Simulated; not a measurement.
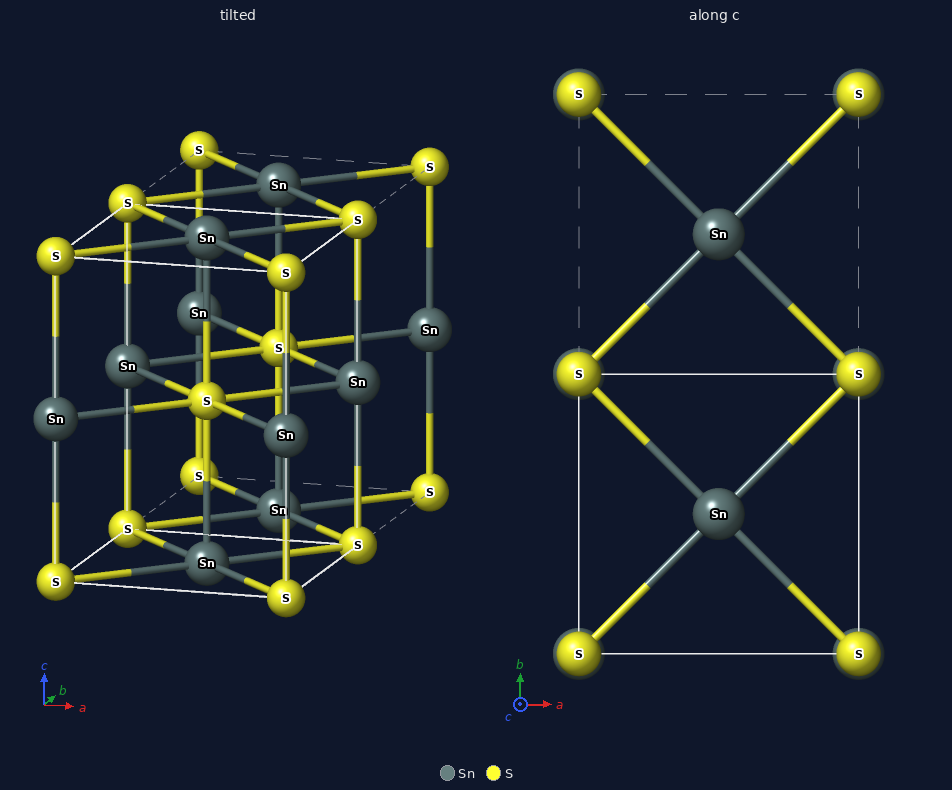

The figure gives a ball-and-stick picture of the atoms, viewed slightly off an axis and along the c axis. The structure is repeated 1×2×1 times; solid lines mark one conventional unit cell. Cell: a = 4.101 Å, b = 4.101 Å, c = 5.684 Å, α = 90.00°, β = 90.00°, γ = 90.00°.

- Formula: SnS.
- It belongs to space group I4/mmm (No. 139) and has a body-centred tetragonal lattice.
- In the cell are 2 Sn, 2 S, which makes 2 formula units.
- The neighbours of Sn are six S in an octahedral arrangement at about 2.8 to 2.9 Å. The neighbours of S are six Sn in an octahedral arrangement at about 2.8 to 2.9 Å.
- The bonds build a three-dimensional framework.

The cell started as a structure as deposited in the Crystallography Open Database. The cell was then strained or its atoms displaced on purpose. It went into a calculation with the program.

Run time: the run behind this (2 atoms in its input) took 7 s (wall time) on one thread of AMD EPYC 7R43 (Zen 3), with a peak memory of 0.43 GiB. The host was shared with other jobs. The program was a development build.
